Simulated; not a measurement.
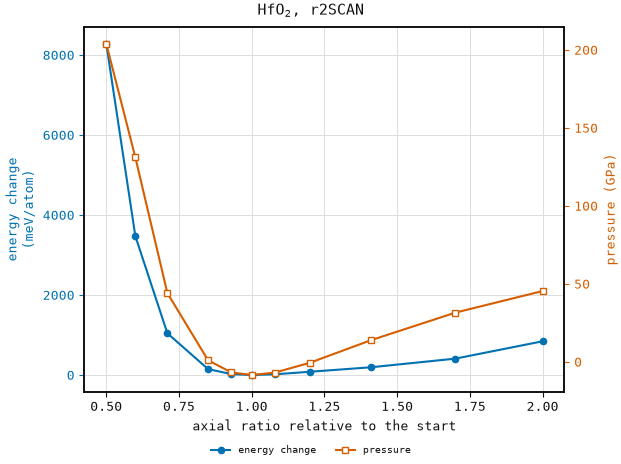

The figure shows the energy change and pressure against relative axial ratio for HfO₂, space group Fm-3m (No. 225).

Cell as given: a = 3.617 Å, b = 3.617 Å, c = 3.617 Å, α = 60.00°, β = 60.00°, γ = 60.00°; 3 atoms.

Method: deformation of a crystal at fixed volume, lengths along the axis scaled against those across it, fractional coordinates fixed, by plane-wave density functional theory with PAW datasets, free energies less that of the undisturbed cell, pressure positive in compression; scalar-relativistic. Level: r2SCAN, no spin polarisation.

wave cutoff 500 eV; k mesh 8×8×8; occupations Gaussian; smearing width 0.05 eV; k shift (0, 0, 0) (mesh steps); start as given; path trigonal; axis direction (0.5774, 0.5774, 0.5774) (Cartesian unit vector).

The numbers behind the figure:

```
axial ratio relative to the start  energy change (meV/atom)  pressure (GPa)
                             0.50                      8284             204
                             0.60                      3472             131
                             0.71                      1044              44
                             0.85                       148               1
                             0.93                        24              -7
                             1.00                         0              -8
                             1.08                        19              -7
                             1.20                        82              -1
                             1.41                       194              14
                             1.70                       410              32
                             2.00                       844              45
```

Note: atoms far too close at some points of the scan; gap closes along the scan on a mesh chosen for the insulator; reference crystal is not relaxed.

Run times: 10 of the runs behind this (r2SCAN single point; inputs of 3 atoms) needed 4.6 to 8.1 s of wall time each (median 7.1 s), on one thread of Arm Neoverse V1. Launch command: `dft run input.yaml --threads 1 --pin off --max-ram 2560MiB --backend cpu --events-out ev --progress --plain --runs-dir out`. The hosts were shared, so the times are rough. The program was a development build.
